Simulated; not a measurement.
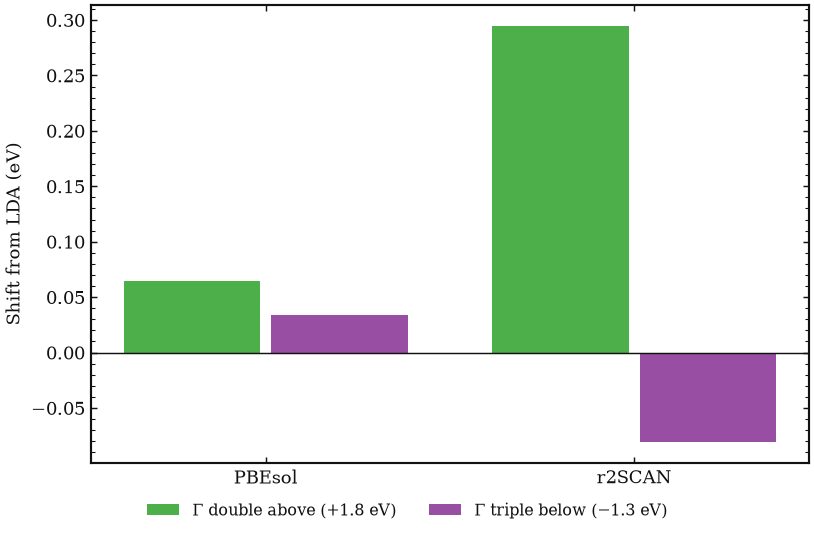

Levels near the Fermi level of CsCl-type TiOs, space group Pm-3m (No. 221), 2 atoms in the cell (cubic a = 3.080 Å), a metal, by three methods on one cell, as shifts from LDA. Each level is counted from the Fermi level of its run and named by k point, degeneracy (spin aside) and side; the legend gives its LDA energy. The cell is at −10 GPa in LDA.

Which method departs most from LDA, and how?

r2SCAN: it moves Γ double above by +0.30 eV and Γ triple below by −0.08 eV. At these levels the other method stays within 0.06 eV of LDA.

| method | Γ double above (eV) | Γ triple below (eV) |
| --- | --- | --- |
| LDA | 1.84 | −1.30 |
| PBEsol | 1.91 | −1.27 |
| r2SCAN | 2.14 | −1.39 |

Settings. LDA: all-electron LAPW, 9×9×9 k mesh, Fermi-Dirac smearing of 0.05 eV. PBEsol: all-electron LAPW, 9×9×9 k mesh, Fermi-Dirac smearing of 0.05 eV. r2SCAN: all-electron LAPW, 9×9×9 k mesh, Fermi-Dirac smearing of 0.05 eV. No run carries moments or holds spin-orbit coupling.

Spin-orbit coupling is left out, which matters for Os. The Fermi levels are those of this mesh and smearing.

Wall-clock times with 2 atoms in the input: LDA band structure, 16 s; PBEsol band structure, 18 s; r2SCAN band structure, 20 s. They ran on one thread of Arm Neoverse V1. This isn't a like-for-like benchmark. The hosts were shared, and the program was a development build.
